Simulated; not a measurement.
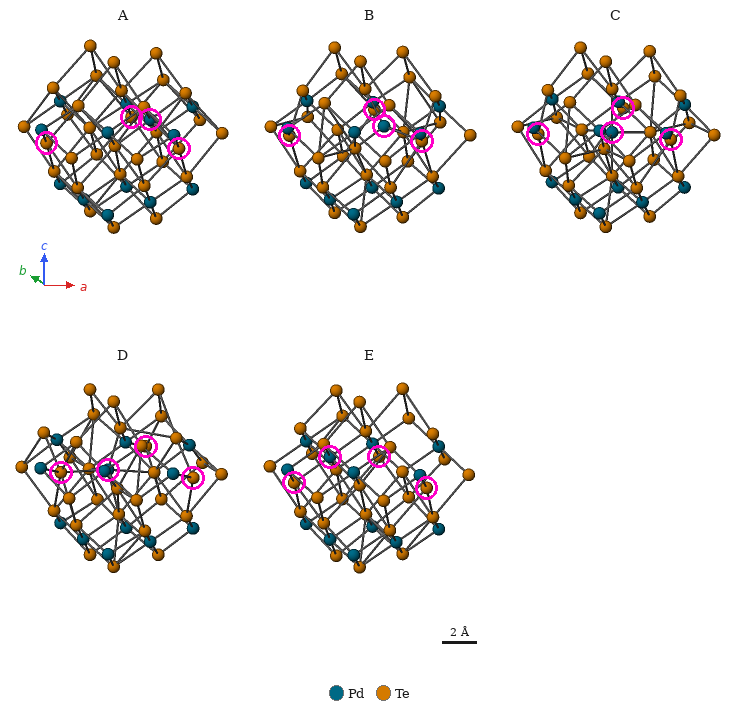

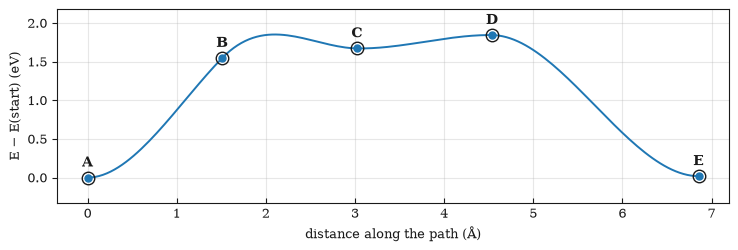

A nudged-elastic-band calculation for a defect cell of composition Te16Pd7 with a Pd vacancy (23 atoms in the cell). Images are numbered from 0 (start) to 4 (end). Frames A to E are images 0, 1, 2, 3, 4. The picture is a ball-and-stick view of the atoms within 6.2 Å of the middle of the path, seen slightly off an axis. The atoms that move most are ringed. Bonds to atoms that aren't drawn are left out.

The calculation used an electronic-structure code, DFT, PAW plane waves, PBE. Set-up: plane-wave cutoff 420 eV; k-point mesh 2 × 2 × 2; Fermi-Dirac smearing 0.1 eV; 3 movable images; climbing image; force threshold 0.1 eV/Å; iteration limit 40.

**What happens along the path, and what is the barrier?**

Forward barrier 1.84 eV, backward barrier 1.83 eV, with image 3 at the top; the reaction energy is +0.02 eV. A Pd atom travels furthest, 4.04 Å from end to end, along −a, on a path that bends up to 1.46 Å away from the straight line. At the highest image its nearest neighbour (Te) is 2.53 Å away, against 2.70 Å at the start, and the surrounding atoms stand up to 1.03 Å off the mean of their end positions. The band converged in 29 iterations. The largest component of the band force went from 27 to 0.062 eV/Å. The climbing image converged on the top of the path. Its curvatures weren't checked. The force threshold of 0.1 eV/Å is loose, so the barrier is approximate.

Limits of the set-up: the k-point mesh is coarse for a cell with partly filled bands; the periodic images lie only 8.1 Å apart, so the values are limited by the cell's size.

Timing: the run behind this (23 atoms in its input) took 29 min of wall time on 4 threads of Intel Xeon Platinum 8488C (Sapphire Rapids), with a peak memory of 4.7 GiB. The command was `dft run input.yaml --threads 4 --pin off --max-ram 8192MiB --backend cpu --events-out ev --progress --plain --runs-dir out`. The host was shared, and the program was a development build.
